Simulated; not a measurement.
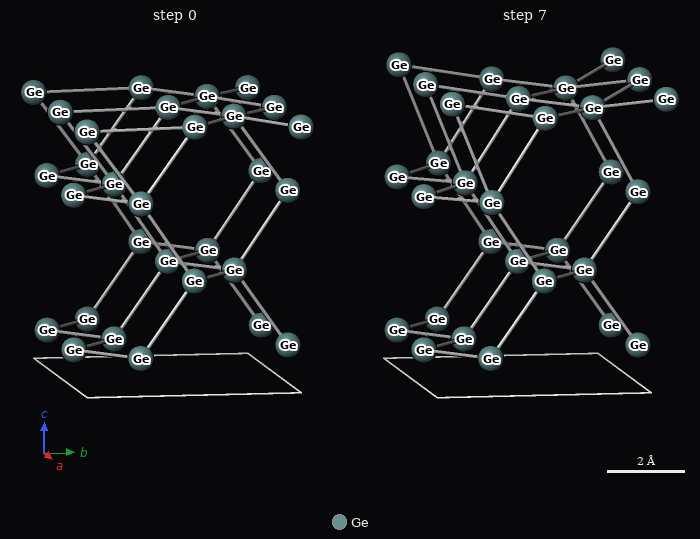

The structure of a slab of composition Ge (cut from the Fd-3m phase) before (left) and after (right) a constrained relaxation, at one scale.

A ball-and-stick model of the 2 × 1 repeat of the cell, outlined in the plane, without the vacuum, seen slightly off an axis.

Case: Ge put at a hollow Ge-Ge-Ge site. The slab is the (1 1 0) face of Ge with Ge on it. 4 atoms are held fixed.

These are results of DFT PBEsol, scalar-relativistic, plane waves, PAW, not measurements. Settings: plane-wave cutoff 420 eV; k-point mesh 7 × 5 × 1; occupations gaussian; smearing width 0.1 eV; no spin polarisation; dipole correction; atoms relaxed in a fixed cell; force threshold 0.03 eV/Å; at most 70 steps.

### Summarise the run.

The atom that moves furthest is a Ge atom (0.83 Å at 29° to the normal (+c side)). The lattice vectors keep their values. Some distances before and after: Ge–Ge 2.401 → 2.817 Å, Ge–Ge 2.860 → 2.500 Å, Ge–Ge 2.448 → 2.605 Å, Ge–Ge 2.440 → 2.571 Å. Among the angles between lasting bonds that change: Ge–Ge–Ge 111.4° → 94.1°, Ge–Ge–Ge 69.0° → 81.9°, Ge–Ge–Ge 177.8° → 168.4°. Over 6 accepted moves (7 points after the start) the energy falls by 0.982 eV per cell of the calculation. Largest force component left free by the constraints: 2.1 eV/Å at the start, 0.026 eV/Å at the end. 1 step only repeated the SCF at the same geometry. Cost: 3.5 min on 2 threads of Arm Neoverse V2 (shared host), peak memory 1 GiB.

Limits of the set-up: the periodic images lie only 4.0 Å apart, so the values are limited by the cell's size.
